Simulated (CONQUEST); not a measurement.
**A series of single points on TaC**

System: TaC (Fm-3m, 4 atoms in the cell).
Method: Kohn-Sham DFT of a periodic cell, PBE, PseudoDojo NC PBE, no spin polarisation (CONQUEST 1.3).

The 7 runs differ only in the geometry, by an even scaling of the cell at fixed fractional positions. The structure derives from an entry of the Crystallography Open Database.

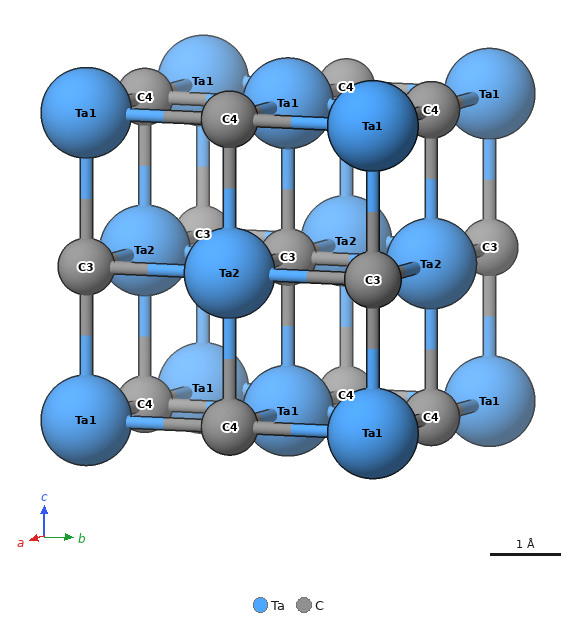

Figure 1. The structure of run 4 (ball-and-stick view of the cell 2 times as large as that of the calculation, set on its symmetry axes, seen slightly off an axis; atoms are numbered from 1 in the order of the input).

**Input of run 4**
```
IO.Title TaC
IO.Coordinates coords.dat
IO.FractionalAtomicCoords T
IO.Iprint 2
IO.Iprint_init 1
General.NumberOfSpecies 2
General.PseudopotentialType hamann
AtomMove.TypeOfRun static
AtomMove.FullStress T
Grid.PointsAlongX 32
Grid.PointsAlongY 32
Grid.PointsAlongZ 48
DM.SolutionMethod diagon
Diag.MPMesh T
Diag.GammaCentred T
Diag.MPMeshX 8
Diag.MPMeshY 8
Diag.MPMeshZ 6
Diag.kT 0.00183747
minE.SCTolerance 1e-6
SC.MaxIters 100
IO.AtomChargeOutput T
%block ChemicalSpeciesLabel
1 180.950 Ta
2 12.010 C
%endblock
```

Command:
```bash
OMP_NUM_THREADS=1 Conquest
```

Lattice vectors (Å) and fractional positions of run 4:
```
   3.143797    0.000000    0.000000
   0.000000    3.143797    0.000000
   0.000000    0.000000    4.446000
Ta  0.000000  0.000000  0.000000
Ta  0.500000  0.500000  0.500000
C   0.000000  0.000000  0.500000
C   0.500000  0.500000  0.000000
```

Run 6 has the same physical settings and fractional positions; its lattice vectors (Å) are:
```
   3.185167    0.000000    0.000000
   0.000000    3.185167    0.000000
   0.000000    0.000000    4.504507
```

**Results, with one run withheld**

```csv
run,volume per atom (Å³),"free energy per atom, from the lowest run given (meV)",pressure (GPa)
1,10.326,96.53,34.73
2,10.546,55.19,25.63
3,10.766,25.40,17.55
4,10.985,7.59,8.81
5,11.205,0.00,2.49
6,11.425,?,?
7,11.645,9.66,−9.17
```

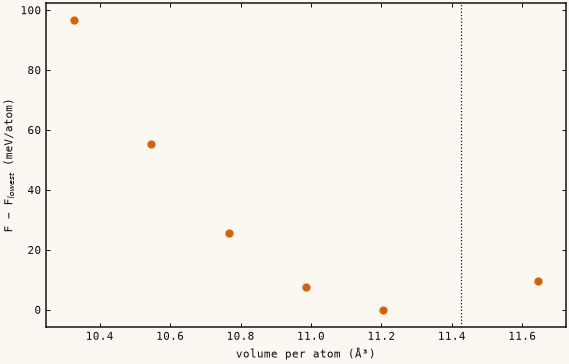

Figure 2. Free energy per atom of the runs given; the dotted line marks run 6.

What should run 6 give?

A cubic polynomial in V^(−2/3) (the Birch–Murnaghan form), fitted to the 6 runs given, misses them by at most 0.35 meV per atom. With x = V^(−2/3) − 0.20344 Å⁻², it reads F = 13.614 + 6155.5 x + 6.611e+05 x² + 1.3542e+06 x³ (meV per atom). At run 6 it gives 0.75 meV per atom, and the run itself gives 0.69. The slope of the fit gives a pressure −dF/dV of −3.72 GPa there, and the run prints −3.67 GPa. The two needn't agree exactly: the fit is approximate, and the printed stress carries an error of its own. The fit has its minimum at 11.289 Å³ per atom, where V d²F/dV² gives 320 GPa: the bulk modulus at this level, since symmetry fixes the shape and the positions.

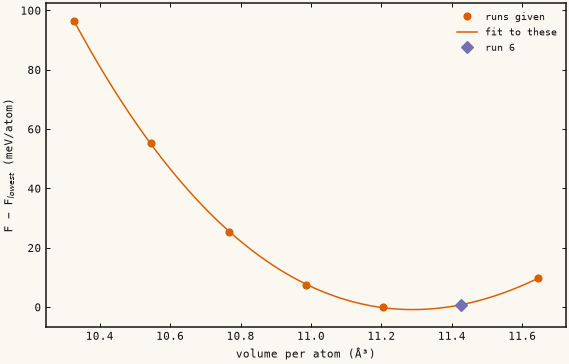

Figure 3. The fit and the withheld run.

**Some lines of the output (run 6)**
```
[...]
          DFT Total Energy                 :      -142.303975601226426 Ha
          Free Energy (E-TS)               :      -142.304826769982839 Ha
          DFT Total Energy                 :      -142.303512092345784 Ha
          Free Energy (E-TS)               :      -142.304488250758425 Ha
          DFT Total Energy                 :      -142.304051441668605 Ha
          Free Energy (E-TS)               :      -142.304474038995494 Ha
          DFT Total Energy                 :      -142.304063701430721 Ha
          Free Energy (E-TS)               :      -142.304473113406146 Ha
          DFT Total Energy                 :      -142.304063287433053 Ha
          Free Energy (E-TS)               :      -142.304473176910648 Ha
          DFT Total Energy                 :      -142.304063378162652 Ha
      | Free Energy as E-TS      =      -142.304473176910648 Ha
      |* DFT total energy        =      -142.304063378162652 Ha
    force: Average pressure:     -3.67122115 GPa
```

Notes: Spin–orbit coupling is left out, which matters for Ta. With a small basis of atomic orbitals these values can differ much from converged plane-wave results.

Cost: 7 timed runs behind this (PBE equation of state) took 2.8 to 2.9 min of wall time each (median 2.9 min), on one thread of Intel Xeon at 2.8 GHz (Skylake/Cascade Lake). The hosts were shared with other jobs, which can slow a run.
